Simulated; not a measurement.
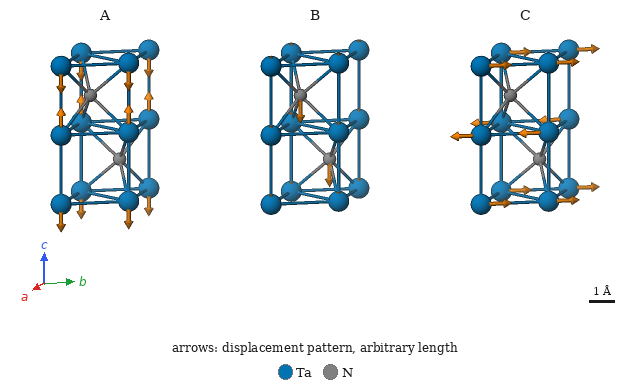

Three optical modes of a crystal of TaN relaxed at 15 GPa at the zone centre, in no order (one member of each degenerate set). Displacements are drawn as orange arrows; their common scale and sign are arbitrary. Style: ball-and-stick. Shown: the cell of the calculation, slightly off an axis.

The calculation used DFT PBEsol, scalar-relativistic, plane waves, PAW. Settings: plane-wave cutoff 420 eV; k-point mesh 18 × 18 × 8; occupations fermi dirac; smearing width 0.15 eV; target pressure 15 GPa; no spin polarisation.

The frequencies depend somewhat on the k-mesh and the smearing.

> Rank the modes by frequency, softest first.

C (158 cm⁻¹), A (276 cm⁻¹), B (553 cm⁻¹). C, E₂u: The N atoms stay at rest; all motion is along b; atoms of one kind move against one another, with no net shift of their sublattice. A, B₂u: The N atoms stay at rest; all motion is along c; atoms of one kind move against one another, with no net shift of their sublattice; of the bonds it mainly stretches Ta–Ta, some lengthening while others shorten. B, A₂u: The N sublattice moves against the Ta sublattice, along c; the kinetic energy is shared as N 93 %, Ta 7 %. The crystal is metallic in this run.

Timing: the PBEsol phonon run behind this took 4.8 min on one thread of Intel Xeon Platinum 8259CL (Skylake/Cascade Lake), with a peak memory of 2.1 GiB. The command was `dft run input.yaml --threads 1 --pin off --max-ram 3072MiB --backend cpu --events-out ev --progress --plain --runs-dir out`. The host was shared with other jobs. The program was a development build.
